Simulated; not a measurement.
**Run report: Al, geometry relaxation**

- system: Al (Fm-3m, 1 atom in the cell)
- method: DFT, PBE, plane waves, PAW

The structure derives from a Materials Project entry. The run did not end well. Figures and captions count atoms from 1; the log counts them from 0 in places.

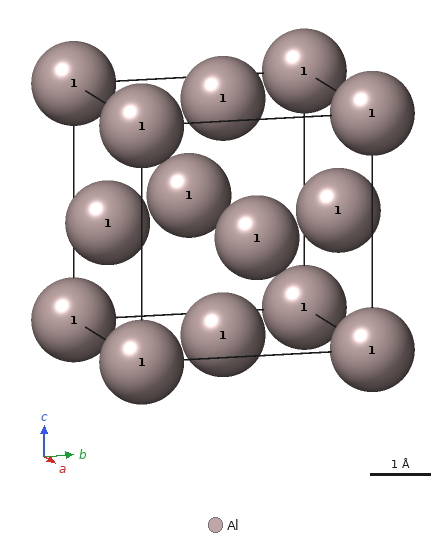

Fig. 1: The input geometry (spheres-only view of the cell 4 times as large as that of the calculation, set on its symmetry axes, seen slightly off an axis; atoms are numbered from 1 in the order of the input).

Outcome:

```csv
quantity,value
outcome,stopped at the time limit
space group (tolerance 0.01 Å),Fm-3m (225)
hardware,"1 thread of AMD EPYC (Zen 3), 32 GiB of memory available, shared host"
wall time,49 s
peak memory,0.96 GiB
```

Settings noted for this run: kpoints.mp_grid.shift set to [0.5, 0.5, 0.5]; crystal.symmetry set to {"detect": false}. The run was cut off by its time limit, so the output is incomplete.

Input file:
```yaml
crystal:
  lattice:
    - [0.0, 2.0194648466, 2.0194648466]
    - [2.0194648466, 0.0, 2.0194648466]
    - [2.0194648466, 2.0194648466, 0.0]
  atoms:
    - { symbol: Al, position: [0.0, 0.0, 0.0] }
  symmetry: { detect: false }
basis:
  ecutwfc: 420
kpoints:
  mp_grid: { grid: [18, 18, 18], shift: [0.5, 0.5, 0.5] }
hamiltonian:
  xc: pbe
scf:
  occupations: { method: gaussian, width: 0.1 }
output:
  forces: true
  eigenvalues: true
  stress: true
relax:
  adjacent_minimum: "off"
  f_tol: 0.005
  max_steps: 80
  cell: { stress_tol: 0.05 }
```

Run as:
```bash
dft run input.yaml --threads 1 --pin off --max-ram 2560MiB --backend cpu --events-out ev --progress --plain --runs-dir out
```

Output:
```
Engine: dft, x86_64-unknown-linux-gnu
Pseudopotentials: kind: paw
Pseudopotential: Al, paw, valence charge 3, recommended cutoff 420 eV (normal), Al.paw
Functional definition: PBE
  parameter kappa = 0.804
  parameter beta = 0.06672455060314922
  exchange = pbe_x(kappa = kappa, mu = beta*pi^2/3)
  correlation = pbe_c(beta = beta)
Crystal: 1 atoms, lattice volume = 16.472 Å³
Basis set: ecut = 420 eV, 331 PW (Γ), exchange–correlation on 40×40×40 points (8 copies of the dense FFT grid, shifted against one another)
Bands: 6, of which v1, the nominal top of the filled ones, is band 2 counted from 1 (1 counted from 0)
Symmetry: 1 space group operations
k-points: 2916 of 5832 (time reversal used)
Non-local potential: Al, projectors of the file, l = 0: 2, l = 1: 2, l = 2: 1
PAW form: soft (Blöchl's): semilocal exchange-correlation on the pseudo side does not see the compensation charge
PAW one-centre angular grid: Al, 110 points (default); XC on 64 Gauss nodes
Initial density: superposition of atomic densities (neutral atoms: chi_scale 0, normalization atom), corrected by the library's trained network
Initial wavefunctions: pseudopotential atomic-orbital guess
Functional: x = pbe(κ = 0.804, μ = 0.2195149727645171), c = pbe(β = 0.06672455060314922)
SCF iter   1: F=—  HF=-537.504325 eV  |F-HF|=—  |Δ(HF+E_count)|=         —  Δρ=4.65e-4  dr2=1.02e-5  ethr=1.77e-3  ⟨swp⟩=4.7  Hψ=147846  notcnv=0
preconditioner: auto → none  [metal: Δε(μ)=0.008 eV  Ē_g=13.207 eV  σ=0.100 eV  W_gap=0.04  n_scr=0 (ndim 8)  ℏωp=15.8 eV  f_vac=0.000  D(μ)=0.39/eV (n_scr^D=0)]
SCF iter   2: F=—  HF=-537.504368 eV  |F-HF|=—  |Δ(HF+E_count)|=   4.25e-5  Δρ=2.40e-4  dr2=2.85e-6  ethr=3.40e-7  ⟨swp⟩=2.0  Hψ=44777  notcnv=0  defer=2
iter 3 did not close the SCF: its close was put off for the readings that it lacked (scf_convergence_deferred on its scf_iter line)
SCF iter   3: F=-537.504378 eV  HF=-537.504378 eV  |F-HF|=1.12e-8  |Δ(HF+E_count)|=   1.02e-5  Δρ=1.60e-5  dr2=4.57e-8  ethr=9.49e-8  ⟨swp⟩=2.0  Hψ=20578  notcnv=0  defer=2
iter 4 did not close the SCF: its close was put off for the readings that it lacked (scf_convergence_deferred on its scf_iter line)
SCF iter   4: F=-537.504378 eV  HF=-537.504378 eV  |F-HF|=1.37e-9  |Δ(HF+E_count)|=   8.91e-9  Δρ=5.96e-6  dr2=6.22e-9  ethr=1.52e-9  ⟨swp⟩=1.0  Hψ=16194  notcnv=0  defer=2
iter 5 did not close the SCF: its close was put off for the readings that it lacked (scf_convergence_deferred on its scf_iter line)
SCF iter   5: F=-537.504378 eV  HF=-537.504378 eV  |F-HF|=4.57e-11  |Δ(HF+E_count)|=   1.22e-9  Δρ=9.20e-7  dr2=1.62e-10  ethr=2.07e-10  ⟨swp⟩=1.0  Hψ=16194  notcnv=0  defer=2
SCF iter   6: F=-537.504378 eV  HF=-537.504378 eV  |F-HF|=2.16e-12  |Δ(HF+E_count)|=  3.69e-11  Δρ=1.98e-7  dr2=7.53e-12  ethr=5.40e-12  ⟨swp⟩=2.0  Hψ=56165  notcnv=0
SCF 1 converged in 6 iterations: F = -537.504378 eV  dr2 = 7.53e-12
  greatest PAW one-centre occupation: 0.446 electrons in one spin orbital (limit 2), on the Al atom at site 0 (counted from 0), in its partial waves of l = 0
relax step   1: F+E_penalty+E_count = -537.50437804 eV  Δ(F+E_penalty+E_count) = +0.000e0 eV  max|allowed force component| = 0.000e0 eV/Å  Δτ_max = 0.0000 Å  P = +0.106 GPa  Ω = 16.472 Å³  (6 SCF iters, dr2 threshold 1.00e-7 eV, accepted)
Crystal: 1 atoms, lattice volume = 16.496 Å³
Initial density: handed on by an earlier stage of this run
Initial wavefunctions: those handed on with the density
iter 1 solved again at ethr=1.64e-6 eV; its pass at ethr=3.10e-3 eV (dr2=4.92e-5 eV) is discarded
SCF iter   1: F=—  HF=-537.504825 eV  |F-HF|=—  |Δ(HF+E_count)|=         —  Δρ=4.88e-4  dr2=4.80e-5  ethr=1.64e-6  ⟨swp⟩=1.9  Hψ=164613  notcnv=0
```

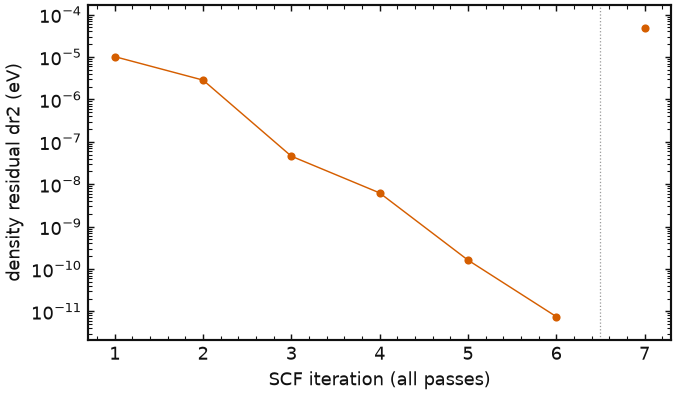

Fig. 2: Convergence of the self-consistent field: density residual dr2 against the SCF iteration. Dotted lines part the SCF passes that the log prints in full.

```
preconditioner: auto → none  [metal: Δε(μ)=0.016 eV  Ē_g=13.197 eV  σ=0.100 eV  W_gap=0.09  n_scr=0 (ndim 8)  ℏωp=15.8 eV  f_vac=0.000  D(μ)=0.40/eV (n_scr^D=0)]
Step cancelled. What follows is not a result of the run: it is the report of the last solve that finished, which converged after 6 SCF iterations.
Free energy (F): -537.504378 eV
Harris-Foulkes:  -537.504378 eV  (|F-HF|=2.16e-12)
Internal energy: -537.502410 eV  (E = F + TS)
E sigma→0 (E₀):  -537.503394 eV
Entropy (-TS):   -0.001968 eV (-1.968 meV/atom)
Fermi energy:    7.947193 eV
--- Per-component energies (eV) ---
  E_band       = 10.607341
  E_kinetic    = 22.788553
  E_local      = 9.924360  (includes V_loc(G=0)·N_el)
  E_nonlocal   = 10.317999
  E_hartree    = 0.103994
  E_xc         = -39.742080
  E_vxc        = -28.970472  (∫ρ·V_xc dr)
  E_paw        = -467.338185  (= ΣΔE_a)
  E_vpaw       = -3.661086  (= ΣTr[D̂ρ^β])
  E_aug_tail   = -0.000002  (compensation charges beyond the density's cutoff)
  E_ewald      = -73.557049
  E_smearing   = -0.001968  (= −TS)
  E_closure    = 0.000000  (closes the sum)
  Σ components = -537.504378   (vs F -537.504378, Δ=0.00e0)
--- Forces (eV/Å), atoms counted from 1 ---
  atom   1  Al    -0.00000000     0.00000000    -0.00000000
  max |Σ_I F_I| component: 6.11e-11 eV/Å
--- Stress (GPa, compression-positive) ---
        0.105875      -0.414035      -0.414035
       -0.414035       0.105875      -0.414034
       -0.414035      -0.414034       0.105875
  P = ⅓ Tr σ = 0.1059 GPa (1.059 kbar)
--- Band table (eV; the first three rows and the last of 2916) ---
  k-point 0: bands = ["-3.1559", "19.9919", "20.4077", "20.4077", "22.2182", "22.2182"]
  k-point 1: bands = ["-3.0440", "18.6414", "19.4971", "20.5145", "22.2899", "22.8156"]
  k-point 2: bands = ["-2.7646", "16.4503", "18.9412", "20.1638", "22.8512", "23.0362"]
  k-point 2915: bands = ["3.2302", "3.7571", "18.7149", "18.7451", "19.6712", "20.0385"]
End of that report.
Error: SIGTERM received: cancelled by the caller after 1 completed SCF iterations
```
